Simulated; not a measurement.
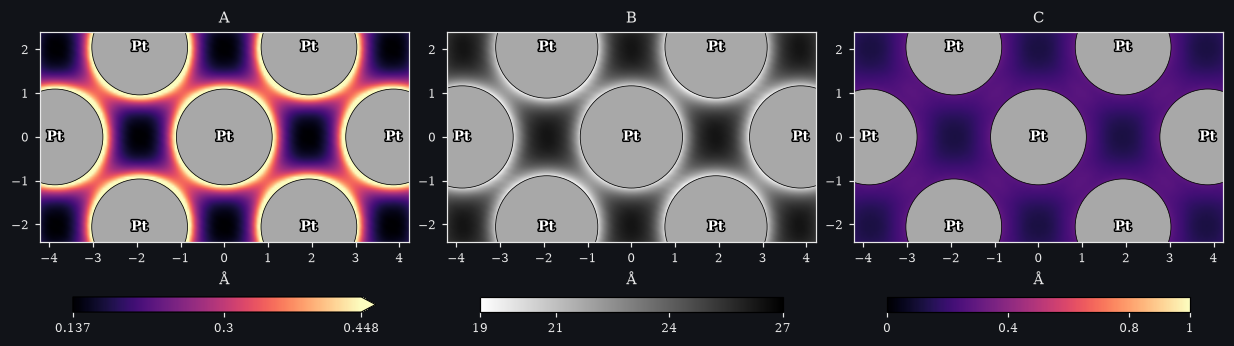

Pt: 3 fields on the (010) plane of the calculation cell, with unlabelled colour scales. Grey discs cover the atomic cores.

Space group I4/mmm (the run itself found C2/m); a structure from a database of computed crystals, not necessarily the ambient phase; changed on purpose from its base cell (band edges of the strained film's bulk); computed pressure about 5 GPa in this cell.

Level of theory: DFT PBE, scalar-relativistic, plane waves, PAW.

```
CELL_PARAMETERS angstrom
3.86794 0.00000 0.00097
0.00000 3.86794 0.00000
-1.93346 0.00000 2.05407
ATOMIC_POSITIONS crystal
Pt 0.00000 0.00000 0.00000
Pt 0.50000 0.50000 0.00000
```

**Which field does each panel show? The fields are: electron localisation function, electrostatic potential energy of an electron and valence pseudo-density.**

Panel A: valence pseudo-density. Panel B: electrostatic potential energy of an electron (low next to the atoms, rising into the space between them). Panel C: electron localisation function. From the grid: Pt–Pt (2.82 Å): ρ at the midpoint is about 0.35 e/Å³; the ELF is about 0.25 at the midpoint (no shared electron pair shows on this line).

Time and hardware: the PBE single point behind this (2 atoms in its input) took 4.3 s of wall time on 4 threads of Arm Neoverse V1, with a peak memory of 0.47 GiB. Launch command: `dft run input.yaml --threads 4 --pin off --max-ram 8192MiB --backend cpu --events-out ev --progress --plain --runs-dir out`. The host was shared, and the program was a development build.
